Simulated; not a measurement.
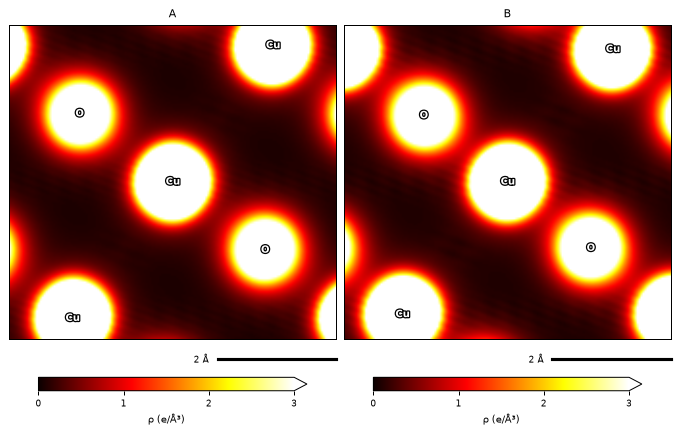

Cu$_{3}$O$_{2}$. The valence pseudo-density of two cells that differ in size and shape, on the (11̄0) plane of each (indices in the axes of the calculation cell), at one length scale and on one colour scale; one has 11.6 and the other 12.6 Å³ an atom.

All numbers below come from DFT LDA, scalar-relativistic, plane waves, PAW.

Core electrons are frozen (PAW), and the valence fields are smoothed inside the atomic spheres.

The larger cell:

```xyz
5
Lattice="-2.0137 2.0137 3.8756 2.0137 -2.0137 3.8756 2.0137 2.0137 -3.8756" Properties=species:S:1:pos:R:3 pbc="T T T"
Cu    2.0137    0.0000    1.9378
Cu    0.0000    2.0137    1.9378
Cu    0.0000    0.0000    0.0000
O     2.0137    0.0000    0.0000
O     0.0000    2.0137    0.0000
```

The smaller cell: a = 4.581 Å, b = 4.581 Å, c = 4.581 Å, α = 127.85°, β = 127.85°, γ = 76.87°.

Question: Which is the denser cell? Describe the effect of the change.

Answer: Panel B is the smaller cell, by 7 % in volume. From the larger cell to the smaller, the shortest Cu–O contact goes from 1.94 to 1.79 Å, and the density at its midpoint from 0.64 to 0.92 e/Å³; the pressure goes from −19 to −6 GPa.

PAW datasets: the set soft_1.

Run times: of two timed runs behind this (LDA single point; inputs of 5 atoms), the shorter needed 34 s of wall time and the longer 41 s, on 4 threads of Arm Neoverse N1. Launch command: `dft run input.yaml --threads 4 --pin off --max-ram 8192MiB --backend cpu --events-out ev --progress --plain --runs-dir out`. The hosts were shared, and the program was a development build.
